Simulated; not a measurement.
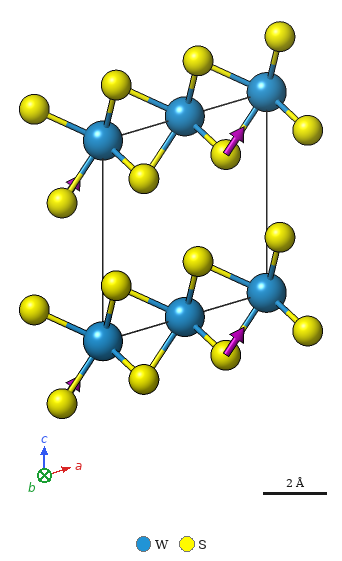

A scan of crystalline WS2 (R3m): S5 (one in each cell of 12 atoms) is moved towards the nearest copy of atom 2 (W) at 2.391 Å, all else fixed. The picture shows the reference cell. The purple arrows give the direction of positive displacement. The picture is a ball-and-stick view of the cell of the calculation, seen along the b axis.

Level of theory: DFT PBEsol, scalar-relativistic, plane waves, PAW. Settings: plane-wave cutoff 420 eV; k-point mesh 6 × 6 × 6; occupations gaussian; smearing width 0.05 eV; no spin polarisation. Energies (free energies at the smearing named) are counted from the cell as listed in its source, which wasn't relaxed.

Input file:
```yaml
crystal:
  lattice:
    - [3.1580007686, 5.4698177815, 0.0]
    - [6.3160015371, 0.0, 0.0]
    - [3.1580007686, 1.8232725938, -6.16333]
  atoms:
    - { symbol: W, position: [0.0, 0.0, 0.0] }
    - { symbol: W, position: [0.0, 0.5, 0.0] }
    - { symbol: W, position: [0.5, 0.0, 0.0] }
    - { symbol: W, position: [0.5, 0.5, 0.0] }
    - { symbol: S, position: [0.7503, 0.7503, 0.7491] }
    - { symbol: S, position: [0.7503, 0.2503, 0.7491] }
    - { symbol: S, position: [0.2503, 0.7503, 0.7491] }
    - { symbol: S, position: [0.2503, 0.2503, 0.7491] }
    - { symbol: S, position: [0.581, 0.581, 0.257] }
    - { symbol: S, position: [0.581, 0.081, 0.257] }
    - { symbol: S, position: [0.081, 0.581, 0.257] }
    - { symbol: S, position: [0.081, 0.081, 0.257] }
basis:
  ecutwfc: 420
kpoints:
  mp_grid: { grid: [6, 6, 6] }
hamiltonian:
  xc: pbesol
scf:
  occupations: { method: gaussian, width: 0.05 }
output:
  forces: true
  stress: true
  eigenvalues: true
  write_density: true
  write_potential: true
  elf: true
  volumetric_format: npy
```

Run as
```bash
dft run input.yaml --threads 2 --pin off --max-ram 5120MiB --backend cpu --events-out ev --progress --plain --runs-dir out
```

> Give the energy at each point (the displacement: −0.20, −0.16, −0.12, −0.08, −0.04, 0.00, 0.08, 0.12, 0.16, 0.20 Å).

```tsv
displacement (Å)	energy change (meV/cell)
−0.20	213
−0.16	137
−0.12	76
−0.08	31
−0.04	5
0.00	0
0.08	63
0.12	137
0.16	246
0.20	394
```

Of the computed points the lowest is at the displacement 0.00 Å, 0 meV/cell. A fit over the points gives a curvature at zero of about 15 eV/Å². The well is lopsided: at ±0.20 Å the energy is 1.8 times higher on the positive side. At the highest point the shortest interatomic distance is 2.19 Å, against 2.39 Å in the reference. The distortion takes the space group from R3m to Cm.

The computed profile:

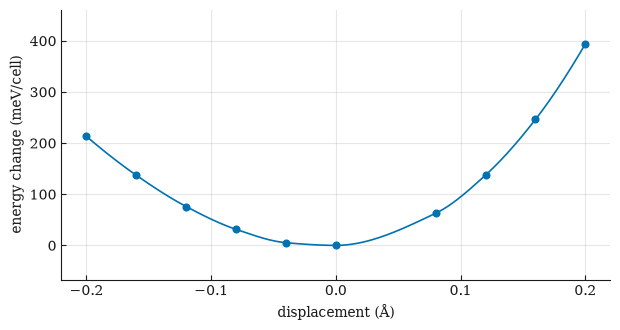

Limits of the set-up: without a dispersion correction the spacing of layers or molecules that only dispersion holds together is unreliable.

Timing: 10 of the runs behind this (PBEsol single point; inputs of 12 atoms) needed 9.3 to 21 s of wall time each (median 17 s), on 2 threads of Intel Xeon 6975P-C (Granite Rapids). The hosts were shared, and the program was a development build.
